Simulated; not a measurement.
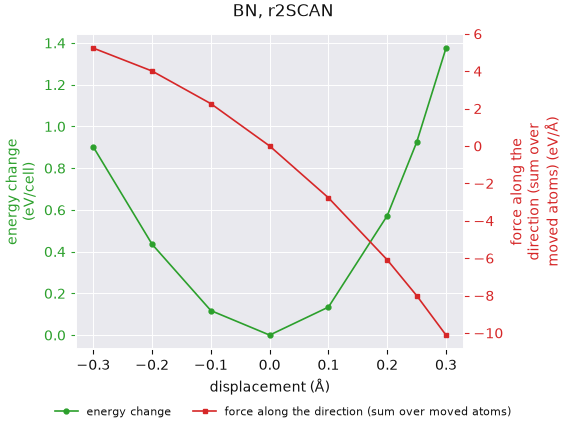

The figure shows the energy change and force along the direction (sum over moved atoms) against displacement for BN, space group P6_3mc (No. 186).

Starting cell:
```xyz
4
Lattice="2.5440 0.0000 0.0000 -1.2720 2.2031 0.0000 0.0000 0.0000 4.2077" Properties=species:S:1:pos:R:3 pbc="T T T"
B     1.2720    0.7344    4.2069
B     0.0000    1.4688    2.1030
N     1.2720    0.7344    2.6307
N     0.0000    1.4688    0.5268
```

Calculation: one atom of a crystal moved along a line, all else fixed, by plane-wave density functional theory with PAW datasets, free energies less that of the undisturbed cell; scalar-relativistic. Level: r2SCAN, no spin polarisation.

- wave cutoff: 500 eV
- k mesh: 12×12×6
- occupations: Gaussian
- smearing width: 0.05 eV
- k shift: (0, 0, 0) (mesh steps)
- start: relaxed
- moved atom: 1
- direction: (0.7071, 0.7071, 0) (Cartesian unit vector)

Q: Is the starting structure at a minimum along this coordinate?

A: Yes: the energy rises on both sides of the starting structure, which is therefore a minimum along this path.

Q: What does the force along the direction (sum over moved atoms) do across the range?

A: It falls from 5.2 eV/Å at displacement −0.30 Å to −10.1 eV/Å at 0.30 Å, and changes sign near 0.00 Å.

The computed values:

```json
{"displacement (Å)": "-0.30", "energy change (eV/cell)": "0.90", "force along the direction (sum over moved atoms) (eV/Å)": "5.2"}
{"displacement (Å)": "-0.20", "energy change (eV/cell)": "0.44", "force along the direction (sum over moved atoms) (eV/Å)": "4.0"}
{"displacement (Å)": "-0.10", "energy change (eV/cell)": "0.12", "force along the direction (sum over moved atoms) (eV/Å)": "2.3"}
{"displacement (Å)": "0.00", "energy change (eV/cell)": "0.00", "force along the direction (sum over moved atoms) (eV/Å)": "0.0"}
{"displacement (Å)": "0.10", "energy change (eV/cell)": "0.13", "force along the direction (sum over moved atoms) (eV/Å)": "-2.8"}
{"displacement (Å)": "0.20", "energy change (eV/cell)": "0.57", "force along the direction (sum over moved atoms) (eV/Å)": "-6.1"}
{"displacement (Å)": "0.25", "energy change (eV/cell)": "0.92", "force along the direction (sum over moved atoms) (eV/Å)": "-8.0"}
{"displacement (Å)": "0.30", "energy change (eV/cell)": "1.38", "force along the direction (sum over moved atoms) (eV/Å)": "-10.1"}
```

Timing: 8 of the runs behind this (r2SCAN single point; inputs of 4 atoms) took 6.4 to 28 s of wall time each (median 26 s), on one thread of Arm Neoverse V2. Launch command: `dft run input.yaml --threads 1 --pin off --max-ram 2560MiB --backend cpu --events-out ev --progress --plain --runs-dir out`. The hosts were shared with other jobs. The program was a development build.
